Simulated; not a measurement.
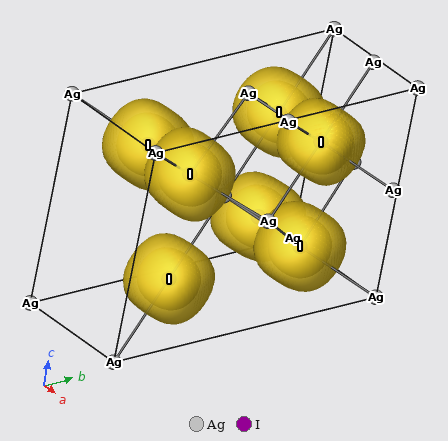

*Ag8I7 (cell charge +1, with a compensating background) (cell with a defect). Isosurface of the ELF at 0.65 (yellow), seen slightly off an axis. Core shells and regions of very low density are left out. Sticks mark near contacts.*

These are results of DFT PBE, scalar-relativistic, plane waves, PAW, not measurements.

Q: Identify the bonds, lone pairs and shells in this picture.

A: The surface consists of seven regions wrapped around I (the valence shell of each), counted in one cell of 15 atoms. Regions shared between cells count once.

Values along some short contacts:
Ag–I (2.94 Å): the ELF is about 0.30 at the midpoint and 0.15 at its lowest between the atoms. Ag–I (3.08 Å): the ELF is about 0.30 at the midpoint and 0.10 at its lowest between the atoms.

Q: Does the calculation make it a metal, or give it a gap?

A: It is gapped, with a Kohn–Sham gap of 0.26 eV on the k-point mesh, an upper bound to the gap of this method.

Cost: the PBE relaxation behind this (15 atoms in its input) took 42 s on 4 threads of Arm Neoverse V1, with a peak memory of 1.8 GiB. The command was `dft run input.yaml --threads 4 --pin off --max-ram 9216MiB --backend cpu --events-out ev --progress --plain --runs-dir out`. The host was shared, and the program was a development build.
